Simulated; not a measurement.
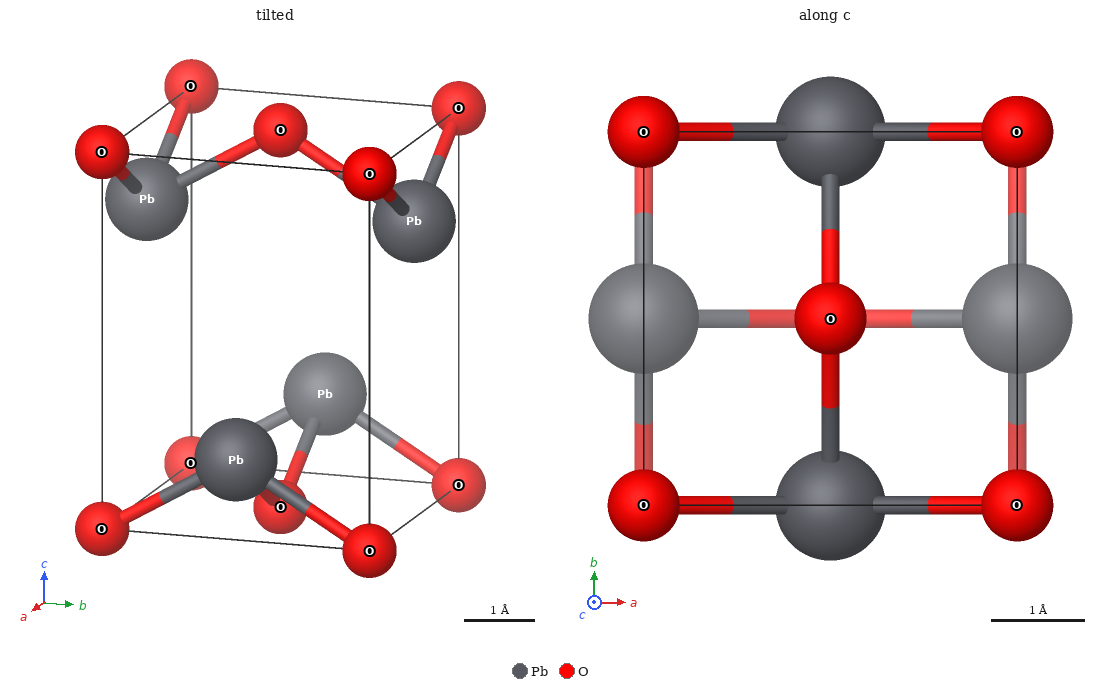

Ball-and-stick model, viewed slightly off an axis and along the c axis. The edges of the conventional unit cell are marked. Cell: a = 4.06 Å, b = 4.06 Å, c = 5.60 Å, α = 90.00°, β = 90.00°, γ = 90.00°.

The starting point was a structure as deposited in the Crystallography Open Database. Earlier steps of the study may have refined or changed the cell and positions. The program was used for an electronic-structure calculation on it.

Q: Describe the arrangement of the atoms.

A: Chemical formula PbO. Space group: P4/nmm (No. 129). Lattice: primitive tetragonal. Content of the cell: 2 Pb, 2 O (Z = 2). Around each Pb lie four O at about 2.4 Å. O bonds to four Pb in a distorted tetrahedral arrangement at about 2.4 Å. The bonds build PbO layers parallel to (001).

The calculation used an electronic-structure code, DFT PBE, scalar-relativistic, plane waves, PAW, with plane-wave cutoff 420 eV, an 8×8×6 mesh of k-points, Gaussian smearing of 0.02 eV, no spin polarisation.

Q: Is it conducting or gapped at this level?

A: A semiconductor at this level, with a gap of 1.80 eV, indirect.

Q: What charge does Bader's analysis assign to each element?

A: Pb +1.17 e; O -1.17 e.

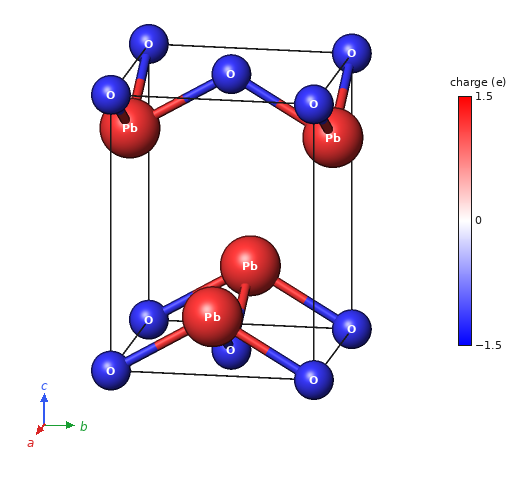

The atoms coloured by those charges. The run's cell of 4 atoms is drawn.

Q: Is the structure relaxed at this level of theory?

A: Yes. All forces vanish to within 0.01 eV/Å. The pressure is 0.0 GPa, close to zero.

Timing: the PBE single point behind this (4 atoms in its input) took 2.5 min of wall time on one thread of Intel Xeon at 2.5 GHz (Skylake/Cascade Lake), with a peak memory of 0.51 GiB. Launch command: `dft run input.yaml --threads 1 --pin off --max-ram 2560MiB --backend cpu --events-out ev --progress --plain --runs-dir out`. The host was shared, and the program was a development build.
